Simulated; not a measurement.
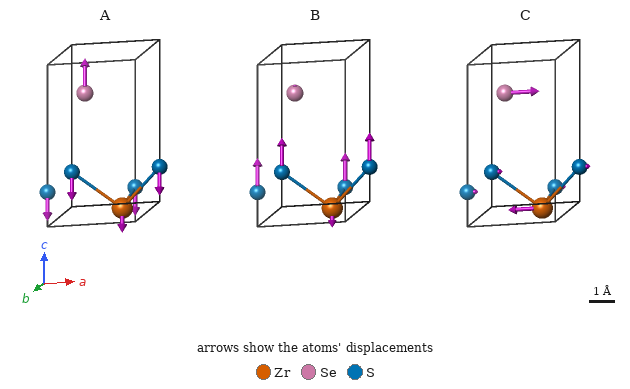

Three optical modes of solid ZrSeS at the zone centre, in no order (one member of each degenerate set). Displacements are drawn as purple arrows; their common scale and sign are arbitrary. A ball-and-stick model of the cell of the calculation, seen from a free direction.

The calculation used an electronic-structure code, DFT PBE, scalar-relativistic, plane waves, PAW. Set-up: plane-wave cutoff 420 eV; k-point mesh 12 × 12 × 4; occupations fixed; no spin polarisation.

Frequencies are those without the non-analytic (LO–TO) term.

**Rank the modes by frequency, softest first.**

C (108 cm⁻¹), A (221 cm⁻¹), B (301 cm⁻¹). C, E: The Se and S sublattices move against the Zr sublattice, along a; the kinetic energy is shared as Se 50 %, Zr 49 %, S 1 %. A, A₁: The Se sublattice moves against the S and Zr sublattices, along c; the kinetic energy is shared as Se 60 %, Zr 24 %, S 16 %. B, A₁: The S and Se sublattices move against the Zr sublattice, along c; the kinetic energy is shared as S 68 %, Zr 31 %, Se 1 %.

Limits of the set-up: without a dispersion correction the spacing of layers or molecules that only dispersion holds together is unreliable.

Timing: a run of the PBE phonon calculation behind this took 21 min (wall time) on one thread of Intel Xeon Platinum 8259CL (Skylake/Cascade Lake), with a peak memory of 2.5 GiB. Launch command: `dft run input.yaml --threads 1 --pin off --max-ram 2560MiB --backend cpu --events-out ev --progress --plain --runs-dir out`. The host was shared, and the program was a development build.
